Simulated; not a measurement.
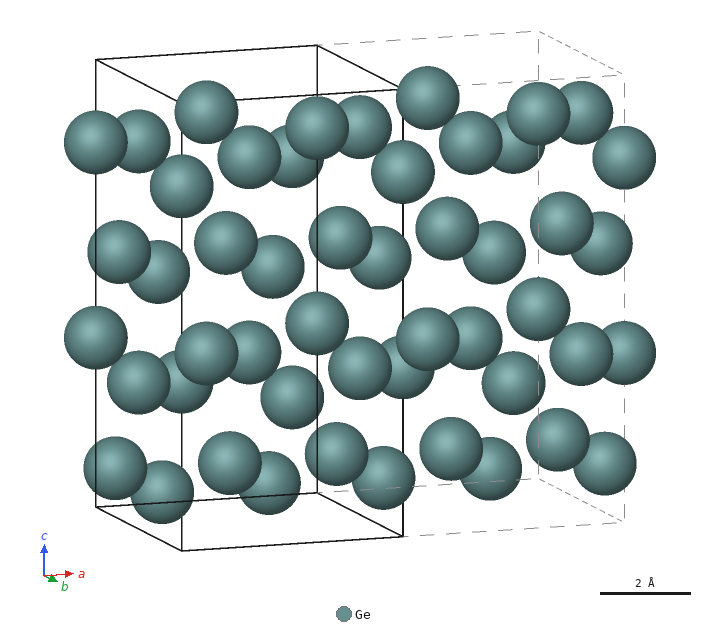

An orthographic spheres-only view of the structure, from a general direction. A block of 2×1×1 cells is shown, with one conventional unit cell in solid outline. Cell: a = 5.224 Å, b = 5.702 Å, c = 10.123 Å, α = 90.00°, β = 90.00°, γ = 90.00°.

The element is germanium. It belongs to space group Cmm2 (No. 35) and has a base-centred orthorhombic lattice. The cell holds 16 atoms.

Provenance: a structure listed in the Materials Project. The crystal was then opened or pressed together across a cut. A calculation with the program used it as input.

Timing: the PBEsol single point behind this (8 atoms in its input) took 55 s of wall time on 2 threads of Arm Neoverse V2, with a peak memory of 1.1 GiB. The host was shared, and the program was a development build.
